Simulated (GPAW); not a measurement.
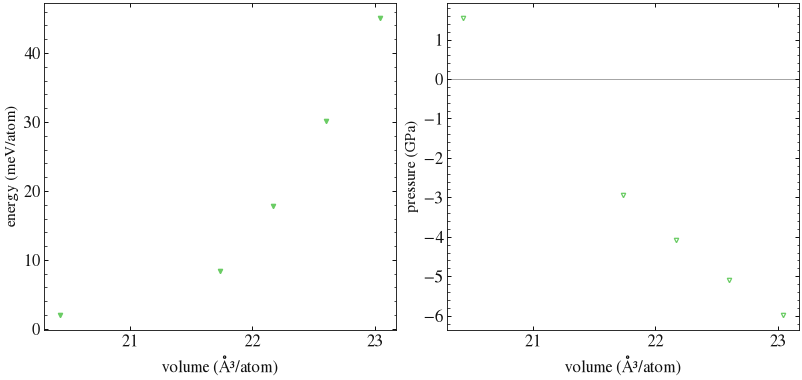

The picture above shows the energy and pressure against volume for HgS, space group Fm-3m (No. 225).

Cell as given: a = 3.947 Å, b = 3.947 Å, c = 3.947 Å, α = 60.00°, β = 60.00°, γ = 60.00°; 2 atoms.

How it was computed, with GPAW 26.7.0: PAW DFT in plane waves, on a grid or in atomic orbitals, no spin polarisation; energies at scaled volumes of the given cell, shape and fractions fixed, counted from the fit's minimum, third-order Birch-Murnaghan fit. Level: PBE with D3(BJ).

- k mesh: 7×7×7
- occupations: Fermi–Dirac
- smearing width: 0.05 eV
- potentials: GPAW PAW data sets (gpaw data 1.2.1)
- wave cutoff: 600 eV
- program settings: basis pw

The points at volume 20.87 Å³/atom and 21.30 Å³/atom are left out of the plot. What values does the calculation give there?

| volume (Å³/atom) | energy (meV/atom) | pressure (GPa) |
| --- | --- | --- |
| 20.87 | 0.01 | −0.15 |
| 21.30 | 2.30 | −1.64 |

Keep in mind: spin-orbit coupling left out, heavy elements.

Timing: the PBE+D3(BJ) equation of state behind this (2 atoms in its input) took 89 s of wall time on one thread of Arm Neoverse V1. The host was shared with other jobs, which can slow a run.
